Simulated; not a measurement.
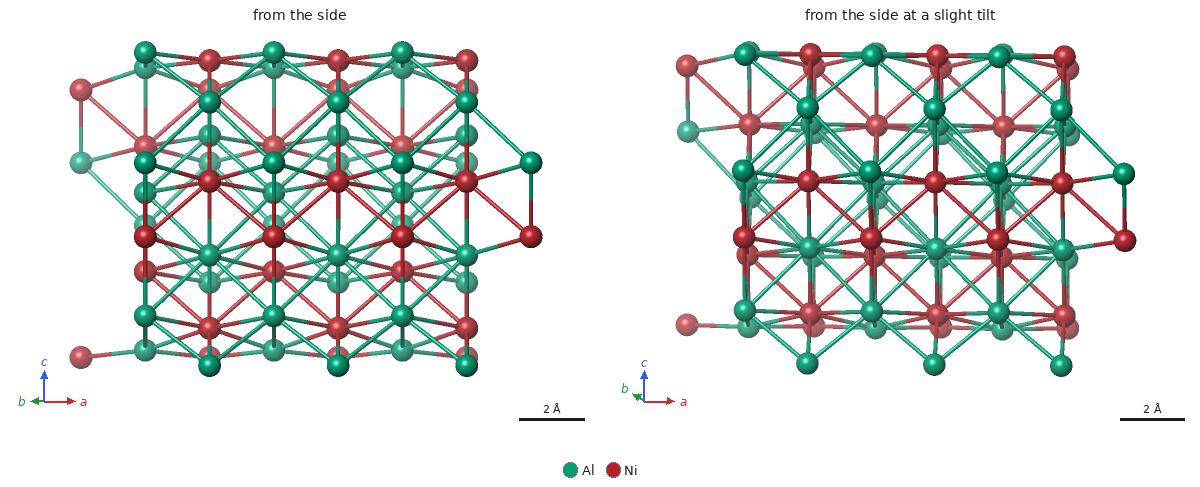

A ball-and-stick picture of a periodic slab, seen from the side and from the side at a slight tilt. The surface normal points up in side views; the vacuum is left out. 3×1 cells are drawn in the plane, with atoms at the edges repeated.

The cell holds 12 Al, 8 Ni. The slab was cut from bulk Al3Ni2 (P-3m1).

Question: What is the slab's thickness, atom centre to atom centre?

Answer: About 10 Å from the lowest to the highest atom.

Question: Give the Miller indices of the face.

Answer: (0 1 1).

Level of theory: DFT PBEsol, scalar-relativistic, plane waves, PAW. Settings were E_cut = 420 eV, k-points on a 9×6×1 grid, Gaussian smearing of 0.1 eV, no spin polarisation (a spin-restricted run, not always the ground state).

Question: Estimate the work function for the two faces.

Answer: 4.40 eV on both faces.

The structure comes from a structure based on an entry of the Materials Project, from which, or from its relaxed cell, a slab was cut. The atoms were relaxed in a fixed cell with the program, DFT PBEsol, scalar-relativistic, plane waves, PAW.

Cost: the PBEsol relaxation behind this (20 atoms in its input) took 7.2 min (wall time) on 2 threads of Intel Xeon 6975P-C (Granite Rapids), with a peak memory of 1.9 GiB. Command: `dft run input.yaml --threads 2 --pin off --max-ram 5120MiB --backend cpu --events-out ev --progress --plain --runs-dir out`. The host was shared, and the program was a development build.
